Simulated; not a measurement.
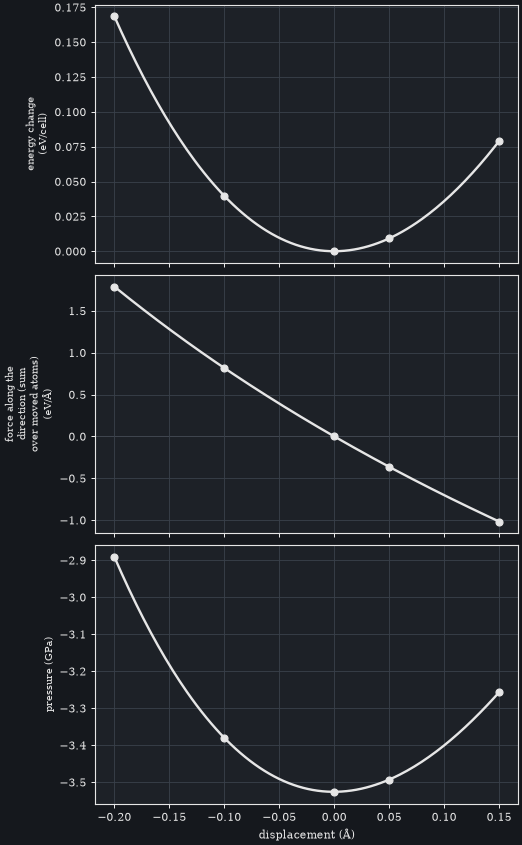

The figure shows the energy change, force along the direction (sum over moved atoms) and pressure against displacement for BaAlSiH, space group P3m1 (No. 156).

Cell as given: a = 4.334 Å, b = 4.334 Å, c = 5.263 Å, α = 90.00°, β = 90.00°, γ = 120.00°; 4 atoms.

Computed with an electronic-structure code: all atoms of one element of a crystal moved along a line, all else fixed, by plane-wave density functional theory with PAW datasets, free energies less that of the undisturbed cell, pressure positive in compression; scalar-relativistic. Level: LDA, no spin polarisation.

wave cutoff 420 eV; k mesh 9×9×6; occupations Gaussian; smearing width 0.05 eV; k shift (0, 0, 0) (mesh steps); start as given; moved element Al; direction (0, 1, 0) (Cartesian unit vector).

Tabulate the plotted points.

```csv
displacement (Å),energy change (eV/cell),force along the direction (sum over moved atoms) (eV/Å),pressure (GPa)
-0.20,0.1685,1.79,-2.891
-0.10,0.0397,0.82,-3.380
0.00,0.0000,0.00,-3.526
0.05,0.0092,-0.36,-3.493
0.15,0.0790,-1.02,-3.257
```

Keep in mind: odd k mesh can miss points on the zone edge; reference crystal is not relaxed.

Timing: 5 of the runs behind this (LDA single point; inputs of 4 atoms) needed 11 to 17 s of wall time each (median 16 s), on 1 to 2 threads of Arm Neoverse N1 (where recorded). Some hosts were shared, and the program was a development build.
